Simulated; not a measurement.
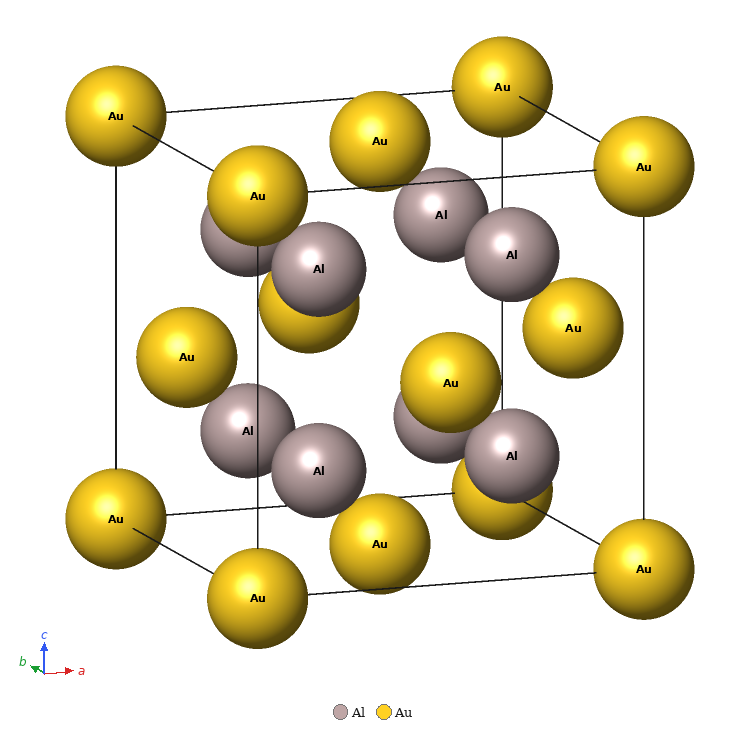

An orthographic spheres-only view of the structure, slightly off an axis. The frame is the conventional unit cell; atoms at its boundary are shown with their periodic copies.

Lattice: a = 6.170 Å, b = 6.170 Å, c = 6.170 Å, α = 90.00°, β = 90.00°, γ = 90.00°.

**What is the chemical formula?**

Al₂Au. The cell holds 8 Al, 4 Au, counting shared atoms by their share.

**State the lattice type.**

Face-centred cubic.

**Identify the space group.**

Fm-3m (No. 225), with Al on 8c and Au on 4a.

**Which textbook structure type do you recognise?**

Fluorite (CaF₂ type).

The structure comes from a structure as deposited in the Crystallography Open Database. The cell was then strained or its atoms displaced on purpose. It was the input of a calculation with the program.

At this level of theory the run's own cell isn't at rest (stretched, at -5 GPa), so its distances can differ from those at equilibrium, the more so the softer the solid.

Time and hardware: the PBE single point behind this (3 atoms in its input) needed 6.7 s on one thread (processor not recorded). Command: `dft run input.yaml --threads 1 --pin off --max-ram 1331MiB --backend cpu --events-out ev --progress --plain --runs-dir out`. The program was a development build.
